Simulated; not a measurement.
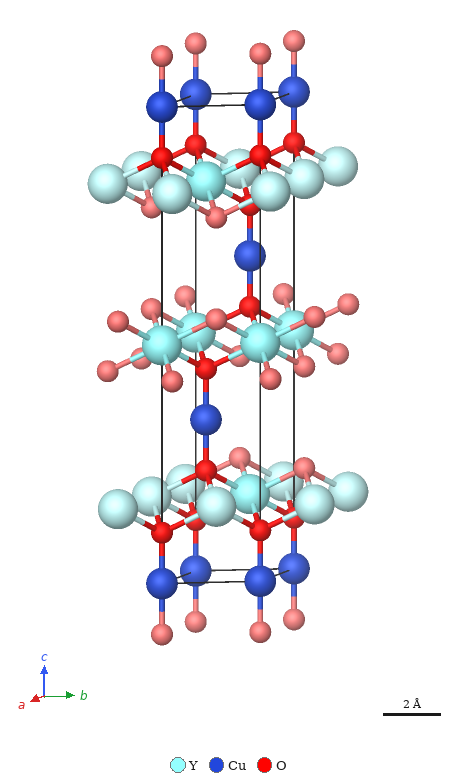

*The input geometry (ball-and-stick view of the cell 3 times as large as that of the calculation, set on its symmetry axes, seen slightly off an axis; neighbours outside the cell are drawn fainter).*

## Run report: YCuO₂, single-point calculation

YCuO₂ (R-3m, 4 atoms in the cell), computed with DFT PBE, scalar-relativistic, plane waves, PAW, no spin polarisation.

The structure derives from a Materials Project entry.

**Log**
```
Warning: checkpoint.read: basis.xc_grid differs: saved 2, current 1 (points along each axis for each point of the dense box; where the key is left out runs that use forces, runs that use the stress, dielectric runs by a finite field, finite-displacement phonons, runs of phonons.displacement_patterns under a GGA or a meta-GGA, phonons by method: dfpt, dielectric runs by the response, runs on support functions, runs on PAW files under a meta-GGA or a hybrid on one, runs at kind: all_electron or under a hybrid on a GGA, runs under a text's formulas of a gradient, and runs on PAW files that evaluate rPW86 or Becke's exchange or LYP's correlation can take a finer level, which can go by the root key accuracy; a number is taken as typed: the saved number, typed, holds this deck to the state's level, where the deck is accepted there); the SCF iterates at this deck's level from the saved density; a trajectory continued from that state goes on on another energy surface; basis.xc_grid: 2, typed and accepted, keeps it on the saved one
basis.fft_grid_basis auto: the FFT boxes are laid along the combinations [[1, 0, -1], [0, 1, -1], [0, 0, 1]] of the cell's own vectors, 3.555, 3.555 and 6.066 Å long. The dense box has 24×24×45 points. Along the cell's own vectors, as sized, it would have 45×45×45, 3.52 times as many. Of the 12 symmetry operations that the crystal satisfies within crystal.symmetry.tolerance (time reversal apart; of a slab, those that keep its plane) the dense box along the cell's own vectors carries 12, and the one as laid loses 8 of those. basis.fft_grid_basis: typed keeps the cell's own vectors: state it where this run's energies or levels are differenced outside the engine with another run's, or held beside a run that keeps those vectors.
Engine: dft, aarch64-unknown-linux-gnu
Pseudopotentials: kind: paw
Pseudopotential: Y, paw, valence charge 11, recommended cutoff 420 eV (normal), Y.paw
Pseudopotential: Cu, paw, valence charge 19, recommended cutoff 420 eV (normal), Cu.paw
Pseudopotential: O, paw, valence charge 6, recommended cutoff 420 eV (normal), O.paw
Functional definition: PBE
  parameter kappa = 0.804
  parameter beta = 0.06672455060314922
  exchange = pbe_x(kappa = kappa, mu = beta*pi^2/3)
  correlation = pbe_c(beta = beta)
Crystal: 4 atoms, lattice volume = 62.482 Å³
Basis set: ecut = 420 eV, 1207 PW (Γ), FFT grids on a1−a3, a2−a3, a3
Bands: 26, of which v1, the nominal top of the filled ones, is band 21 counted from 1 (20 counted from 0)
Symmetry: 12 space group operations
Space group: R-3m (ITA 166), of the structure as read, at distance tolerance 4.0e-5 Å
k-points: 85 of 729
Non-local potential: Y, projectors of the file, l = 0: 3, l = 1: 2, l = 2: 2, l = 3: 1
Non-local potential: Cu, projectors of the file, l = 0: 3, l = 1: 2, l = 2: 3, l = 3: 1
Non-local potential: O, projectors of the file, l = 0: 2, l = 1: 2, l = 2: 1
PAW form: soft (Blöchl's): semilocal exchange-correlation on the pseudo side does not see the compensation charge
PAW one-centre angular grid: Y, 590 points (default); XC on 64 Gauss nodes
PAW one-centre angular grid: Cu, 590 points (default); XC on 64 Gauss nodes
PAW one-centre angular grid: O, 110 points (default); XC on 64 Gauss nodes
Initial density: read from a saved state, or passed on in memory by an earlier SCF of this step, an earlier step, the calling program or the single point that the run made first
Initial wavefunctions: pseudopotential atomic-orbital guess
Functional: x = pbe(κ = 0.804, μ = 0.2195149727645171), c = pbe(β = 0.06672455060314922)
iter 1 solved again at ethr=1.53e-7 eV; its pass at ethr=3.10e-3 eV (dr2=6.44e-5 eV) is discarded
SCF iter   1: F=—  HF=-11613.319341 eV  |F-HF|=—  |Δ(HF+E_count)|=         —  Δρ=1.22e-5  dr2=7.38e-8  ethr=1.53e-7  ⟨swp⟩=3.0  Hψ=14851  notcnv=0
preconditioner: auto → Resta (q_TF=auto, 2.554 Å⁻¹)  ε∞=5.3  [insulator: Δε(μ)=2.676 eV  Ē_g=12.796 eV  σ=0.020 eV  W_gap=1.00  n_scr=22 (ndim 8)  ℏωp=26.6 eV  f_vac=0.043  D(μ)=0.00/eV (n_scr^D=0)  ε∞_Penn≈5.3]
SCF iter   2: F=-11613.319341 eV  HF=-11613.319341 eV  |F-HF|=7.38e-8  |Δ(HF+E_count)|=   2.29e-8  Δρ=1.39e-5  dr2=6.59e-8  ethr=1.76e-10  ⟨swp⟩=4.9  Hψ=6758  notcnv=0
SCF 1 converged in 2 iterations: F = -11613.319341 eV  dr2 = 6.59e-8
  greatest PAW one-centre occupation: 1.000 electrons in one spin orbital (limit 2), on the Cu atom at site 1 (counted from 0), in its partial waves of l = 0
NSCF: frozen V_eff on 32 k-points
NSCF: frozen V_eff on 32 k-points
NSCF: frozen V_eff on 32 k-points
NSCF: frozen V_eff on 32 k-points
NSCF: frozen V_eff on 17 k-points
NSCF: frozen V_eff on 19 k-points
NSCF: frozen V_eff on 24 k-points
NSCF: frozen V_eff on 13 k-points
NSCF: frozen V_eff on 9 k-points
NSCF: frozen V_eff on 2 k-points
NSCF: frozen V_eff on 3 k-points
SCF converged after 2 iterations
Free energy (F): -11613.319341 eV
Harris-Foulkes:  -11613.319341 eV  (|F-HF|=7.38e-8)
Internal energy: -11613.319341 eV  (E = F + TS)
E sigma→0 (E₀):  -11613.319341 eV
Fermi energy:    9.603829 eV
--- Per-component energies (eV) ---
  E_band       = -612.644865
  E_kinetic    = 955.843459
  E_local      = -6852.936670  (includes V_loc(G=0)·N_el)
  E_nonlocal   = 539.909865
  E_hartree    = 2914.875655
  E_xc         = -410.570199
  E_vxc        = -502.930472  (∫ρ·V_xc dr)
  E_paw        = -4807.639295  (= ΣΔE_a)
  E_vpaw       = -582.264363  (= ΣTr[D̂ρ^β])
  E_aug_tail   = 0.005174  (compensation charges beyond the density's cutoff)
  E_ewald      = -3952.807331
  E_smearing   = -0.000000  (= −TS)
  E_closure    = -0.000000  (closes the sum)
  Σ components = -11613.319341   (vs F -11613.319341, Δ=0.00e0)
--- Band table (eV; the first three rows and the last of 85) ---
  k-point 0: bands = ["-102.6746", "-60.2699", "-59.9648", "-59.9648", "-32.8200", "-13.3295", "-12.5978", "-12.5978", "-9.5899", "-8.2670", "2.5032", "4.1108", "4.1108", "5.4480", "6.0449", "6.3228", "6.3228", "7.2750", "7.2750", "7.6436", "7.6436", "10.9417", "13.1367", "13.1367", "14.1016", "15.1220"]
  k-point 1: bands = ["-102.6746", "-60.2699", "-59.9649", "-59.9649", "-32.8122", "-13.2889", "-12.7835", "-12.6160", "-9.3921", "-8.3583", "2.6215", "4.0800", "4.1961", "5.5174", "5.7527", "6.2045", "6.4904", "7.2664", "7.3089", "7.6843", "7.6932", "11.1374", "12.9656", "13.3133", "14.0109", "15.1868"]
  k-point 2: bands = ["-102.6746", "-60.2699", "-59.9652", "-59.9649", "-32.7923", "-13.2454", "-13.1102", "-12.6615", "-9.0063", "-8.5541", "2.9315", "4.0696", "4.4175", "5.0969", "5.6960", "5.9274", "6.7886", "7.2840", "7.3889", "7.8177", "7.8199", "11.5088", "12.7325", "13.7499", "13.7567", "15.2049"]
  k-point 84: bands = ["-102.6746", "-60.2699", "-59.9649", "-59.9649", "-32.8122", "-13.3061", "-12.7793", "-12.6160", "-9.2058", "-8.5623", "3.5285", "3.9021", "4.4715", "4.7263", "5.3849", "5.5024", "6.3333", "7.2678", "7.3120", "8.1937", "8.2495", "12.0838", "12.6878", "13.0480", "13.2637", "14.7913"]
```

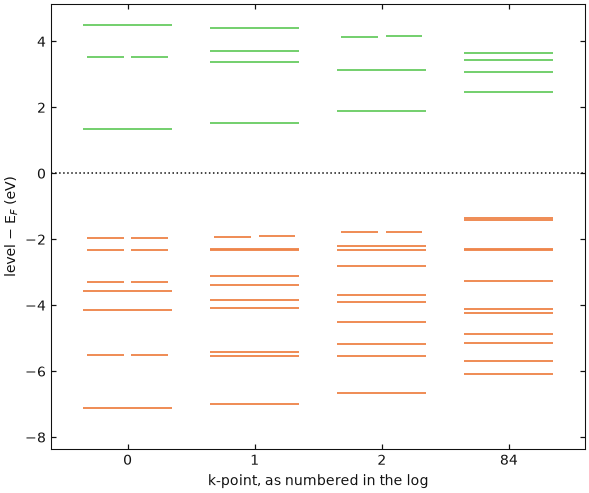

*Kohn–Sham levels near the Fermi level (dotted) at the few k-points that the log prints; levels within 0.02 eV of each other stand side by side.*

Among these points the highest filled and lowest empty levels are 2.69 eV apart; the gap on the full mesh, 2.68 eV, has an edge at a point that isn't printed.

The run was set up as follows.

**Input file**
```yaml
crystal:
  lattice:
    - [1.7776164144, 1.0263073154, 5.7080202956]
    - [-1.7776164144, 1.0263073154, 5.7080202956]
    - [0.0, -2.0526146307, 5.7080202956]
  atoms:
    - { symbol: "Y", position: [0.5, 0.5, 0.5] }
    - { symbol: Cu, position: [0.0, 0.0, 0.0] }
    - { symbol: O, position: [0.1067076656, 0.1067076656, 0.1067076656] }
    - { symbol: O, position: [0.8932923344, 0.8932923344, 0.8932923344] }
basis:
  ecutwfc: 420
kpoints:
  mp_grid: { grid: [9, 9, 9] }
  band_path: { path: [VBM, CBM], npoints: 2 }
hamiltonian:
  xc: pbe
scf:
  occupations: { method: gaussian, width: 0.02 }
output:
  forces: false
  stress: false
  eigenvalues: true
checkpoint:
  read: start.run
  write: ck
  compress: false
  write_wavefunctions: false
  write_every: 100000
```

**Results in brief**

```csv
quantity,value
outcome,converged
space group (tolerance 0.01 Å),R-3m (166)
electrons treated,42
free energy,−11613.3193 eV
Fermi energy,9.604 eV
gap on the k-point mesh,2.68 eV
gap on the band path,2.66 eV
hardware,"1 thread of an Arm (aarch64) CPU, shared host"
wall time,14 s
peak memory,0.38 GiB
```
